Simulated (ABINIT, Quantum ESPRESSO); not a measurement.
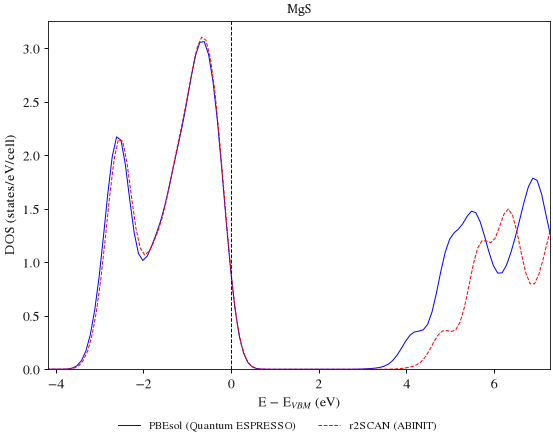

Total densities of states of zincblende MgS, space group F-43m, 2 atoms in the primitive cell (cubic a = 5.666 Å), by two methods on the same cell. The DOS curves are built from the levels of the k mesh with Gaussians 0.55 eV wide, which also blur the band edges; ripples of that width can come from the mesh. Each is counted from its own valence-band top.

How do the methods compare?

Answer. PBEsol (Quantum ESPRESSO) gives a gap of 3.28 eV and r2SCAN (ABINIT) gives a gap of 4.12 eV.

Settings. PBEsol (Quantum ESPRESSO): GBRV 1.5 PBEsol, no spin polarisation, no spin-orbit coupling, 8×8×8 k mesh, 612 eV cutoff, Fermi-Dirac smearing of 0.05 eV (Quantum ESPRESSO 7.5). r2SCAN (ABINIT): JTH PAW PBE v2.0, no spin polarisation, no spin-orbit coupling, 8×8×8 k mesh, 653 eV cutoff, Fermi-Dirac smearing of 0.05 eV (ABINIT).

Gaps are the smallest over all k points computed. The two runs differ in program as well. LDA, GGA and most meta-GGA functionals understate gaps. The usual form of MgS is rocksalt. r2SCAN (ABINIT): the PAW data sets were made with another functional.

Wall time with 2 atoms in the input: PBEsol band structure in Quantum ESPRESSO, 38 s on 2 MPI ranks of Intel Xeon Platinum 8175M (Skylake/Cascade Lake). Time covers all that its run computed. The hosts were shared, so the times are rough.
